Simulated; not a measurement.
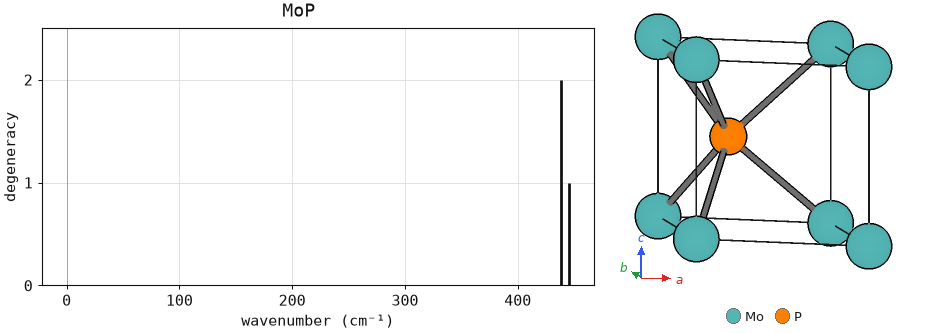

Plotted: zone-centre optical phonon frequencies (the three acoustic modes are left out) for MoP, space group P-6m2 (No. 187). The conventional cell is drawn beside the plot.

The given structure:
```cif
data_structure
_symmetry_space_group_name_H-M 'P 1'
_symmetry_Int_Tables_number 1
_cell_length_a 3.1400
_cell_length_b 3.1400
_cell_length_c 3.1307
_cell_angle_alpha 90.000
_cell_angle_beta 90.000
_cell_angle_gamma 120.000
_cell_volume 26.73
loop_
_atom_site_label
_atom_site_type_symbol
_atom_site_fract_x
_atom_site_fract_y
_atom_site_fract_z
_atom_site_occupancy
Mo1 Mo 0.00000 0.00000 0.00000 1
P1 P 0.33333 0.66667 0.50000 1
```

Calculation: harmonic phonon frequencies at the zone centre with atoms at rest in the given cell, without the long-range term of polar modes, the three translations left out, imaginary frequencies are negative; plane waves with PAW datasets, Γ-centred k mesh. Level: LDA, no spin polarisation.

```csv
setting,value
wave cutoff,420 eV
k mesh,18×18×14
occupations,Fermi–Dirac
smearing width,0.15 eV
pressure,11 GPa
phonon method,linear response
```

This calculation gives: highest mode 445.3 cm⁻¹ and lowest optical mode 438.1 cm⁻¹.

Now the cell is compressed by 3.5 % in volume, to 12.90 Å³/atom, with shape and atoms relaxed (pressure 22 GPa against 11). How do these quantities change?

The highest mode rises from 445.3 to 475.3 cm⁻¹ (+6.7 %) and the lowest optical mode rises from 438.1 to 457.3 cm⁻¹ (+4.4 %). The shift of the highest mode amounts to a Grüneisen parameter of 1.83.

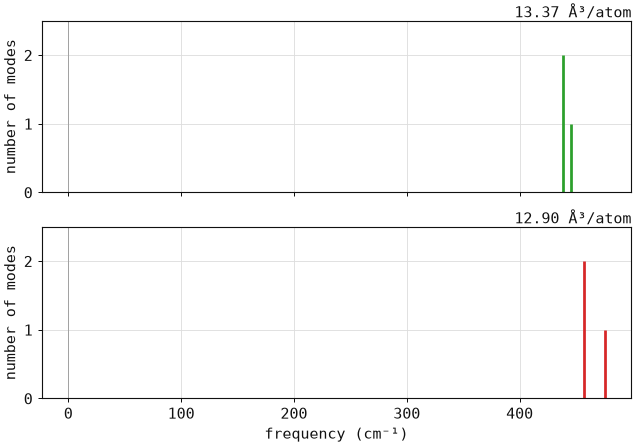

The two results together.

For both, limits of the calculation: metal sensitive to the k mesh.

Timing: of two timed runs behind this (LDA phonon), the shorter took 77 s of wall time and the longer 78 s, on one thread of AMD EPYC 7R43 (Zen 3). Launch command: `dft run input.yaml --threads 1 --pin off --max-ram 3072MiB --backend cpu --events-out ev --progress --plain --runs-dir out`. The hosts were shared with other jobs. The program was a development build.
